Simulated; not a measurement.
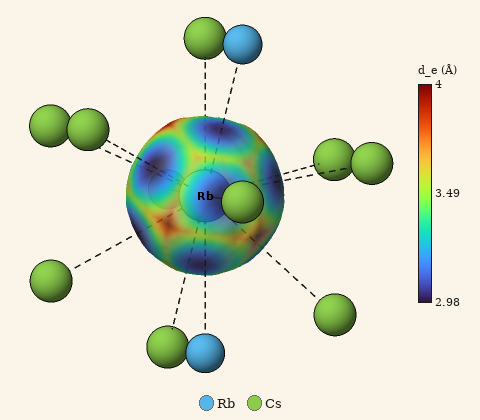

Hirshfeld surface computed for one Rb atom in Cs$_{2}$Rb (P-62m), coloured by d_e. Dashed lines lead to the closest neighbours outside.

The surface is where the fragment's share of the procrystal density (the sum of the densities of spherically averaged neutral Hartree-Fock atoms) equals one half. d_i and d_e are the distances from the surface to the nearest nucleus inside and outside. From Rb on the atoms have core potentials, so only their outer electrons count.

Source of the atomic positions: coordinates from a relaxation with DFT PBE, scalar-relativistic, plane waves, PAW.

```
CELL_PARAMETERS angstrom
9.27599 0.00000 0.00000
-4.63800 8.03324 0.00000
0.00000 0.00000 8.72121
ATOMIC_POSITIONS crystal
Cs 0.00000 0.00000 0.00000
Rb 0.33333 0.66667 0.00000
Rb 0.66667 0.33333 0.00000
Cs 0.00000 0.66152 0.50000
Cs 0.33848 0.33848 0.50000
Cs 0.66152 0.00000 0.50000
```

> What is the shortest distance from the fragment to an atom outside it?

Rb–Cs, 5.33 Å.

> How is the surface shared among contacts (nearest atom inside ··· nearest atom outside)?

Rb···Cs 75 %, Rb···Rb 25 %. The surface faces 12 neighbours with more than 2 % of its area each: 9 Cs + 3 Rb.

> Give the size and shape of the surface.

It encloses about 56 Å³, has an area of about 71 Å² and a globularity of 0.99 (1 for a sphere).

Run time: the PBE cell relaxation behind this (6 atoms in its input) took 3 min of wall time on one thread of Arm Neoverse V1, with a peak memory of 0.81 GiB. Launch command: `dft run input.yaml --threads 1 --pin off --max-ram 2560MiB --backend cpu --events-out ev --progress --plain --runs-dir out`. The host was shared with other jobs. The program was a development build.
